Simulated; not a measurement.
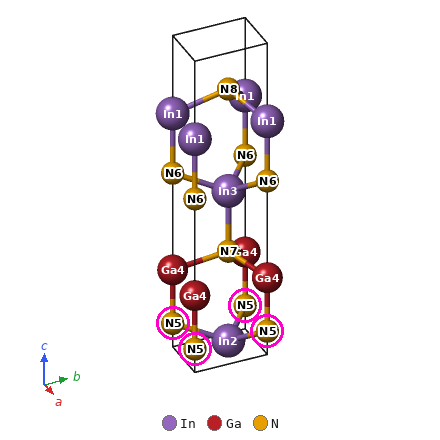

The system is In3GaN4 (P3m1, No. 156; 8 atoms in the cell); the picture shows the reference structure. The energy is mapped over a free internal coordinate and the cell. Coordinates scanned: (1) shift of N5 along [0 0 1] of the conventional cell, Cartesian (0 0 1), its symmetry partners moved as symmetry demands (measured in the relaxed cell); (2) c/a of the conventional cell at fixed volume. Nothing is relaxed (all other coordinates fixed). The scan uses a 7 × 7 grid. Points are written as (first, second). All energies are given in meV/atom relative to the lowest grid point. Computed with an electronic-structure code, DFT PBEsol, scalar-relativistic, plane waves, PAW. Settings: cutoff 520 eV, k-mesh 15×15×4 in the order of the run's cell vectors, gaussian smearing 0.15 eV, no spin polarisation.

Its coordinates:

```xyz
8
Lattice="3.4472 0.0000 0.0000 -1.7236 2.9853 0.0000 0.0000 0.0000 11.2359" Properties=species:S:1:pos:R:3 pbc="T T T"
In    0.0000    0.0000    8.4196
In    0.0000    1.9902    0.0973
In    0.0000    1.9902    5.5037
Ga    0.0000    0.0000    2.7739
N     0.0000    0.0000    0.8439
N     0.0000    0.0000    6.2675
N     0.0000    1.9902    3.3267
N     0.0000    1.9902    9.1808
```

Range: shift of N5 along [0 0 1] of the conventional cell, Cartesian (0 0 1), its symmetry partners moved as symmetry demands (measured in the relaxed cell) from −0.232 to 0.232 Å; c/a of the conventional cell at fixed volume from 2.999 to 3.520.

**What landscape does the calculation give?**

The lowest grid point is at (0.000 Å, 3.259). No other kind of well shows on this grid. The highest grid point, (0.232 Å, 2.999), lies 212 meV/atom above the lowest. Round the minimum the valley is somewhat tilted: raising the first coordinate shifts the best value of the second coordinate upwards (coupling k₁₂/√(k₁₁k₂₂) about −0.3).

```csv
"second ↓, first →",−0.232,−0.155,−0.077,0.000,0.077,0.155,0.232
3.520,112,82,60,46,44,57,90
3.433,82,54,33,21,22,39,78
3.346,60,34,15,6,9,31,76
3.259,48,23,6,0,8,34,86
3.172,46,23,9,6,18,51,111
3.086,56,36,25,26,43,83,152
2.999,80,62,55,60,84,132,212
```

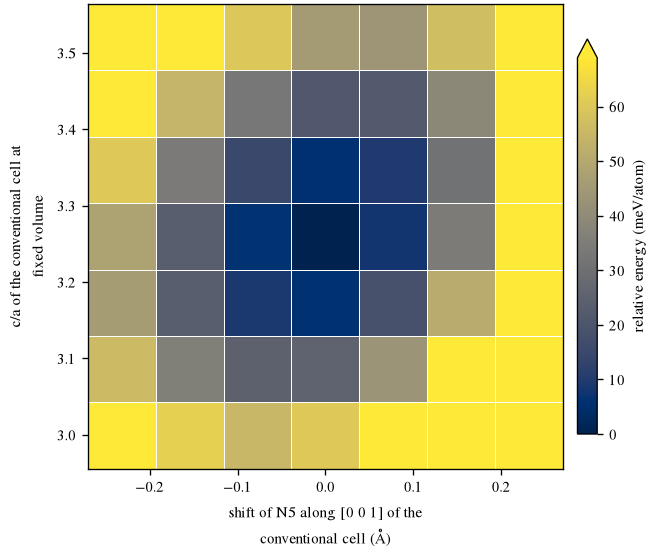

In the figure: one coloured cell a grid point, one colour for all values above the top of the scale.

The whole map (49 points run) took 29 min on 4 threads of Arm Neoverse N1 (shared host).

PAW datasets: the set soft_1.
